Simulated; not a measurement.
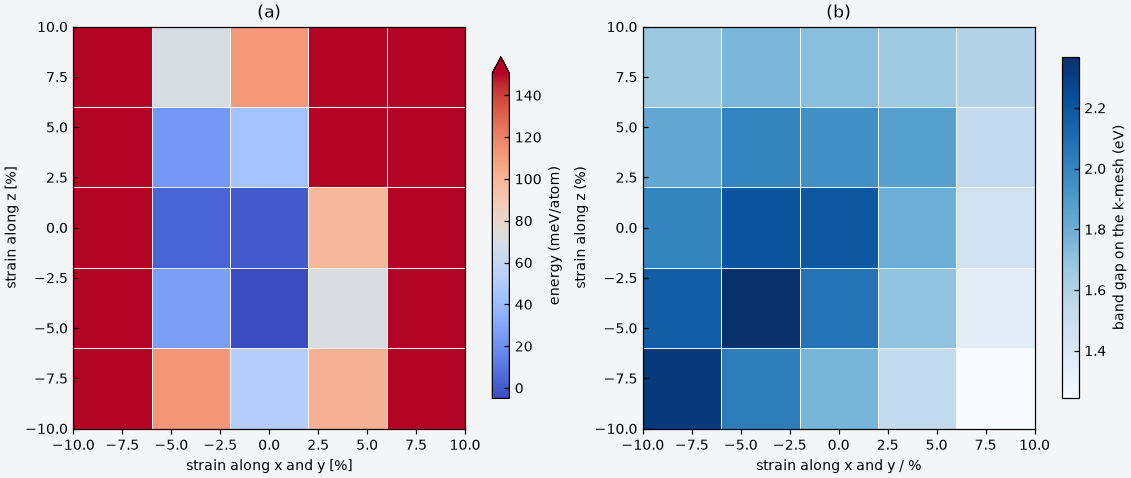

ZrPbO₃ (Pm-3m, No. 221; 5 atoms in the cell). The cell is strained homogeneously, by one strain along x and y and another along z, with fractional coordinates fixed (x, y and z along the cube axes). The first coordinate is: strain along x and y; the second: strain along z. The scan uses a 5 × 5 grid. Points are written as (first, second). All energies are given in meV/atom relative to the unstrained cell. The reference cell is the one listed in the database, not relaxed at this level. Method: DFT PBEsol, scalar-relativistic, plane waves, PAW. Settings: cutoff 420 eV, k-mesh 6×6×6, gaussian smearing 0.05 eV, no spin polarisation.

Panel (a) is the energy and panel (b) the computed band gap on the k-mesh on the same grid.

The picture shows one coloured cell a grid point, one colour for all values above the top of the scale.

**How does the band gap on the k-mesh vary over the map, and what is it at the lowest grid point?**

It runs from 1.24 eV at (8 %, −8 %) to 2.37 eV at (−4 %, −4 %). At the lowest grid point, (0 %, −4 %), it is 2.08 eV.
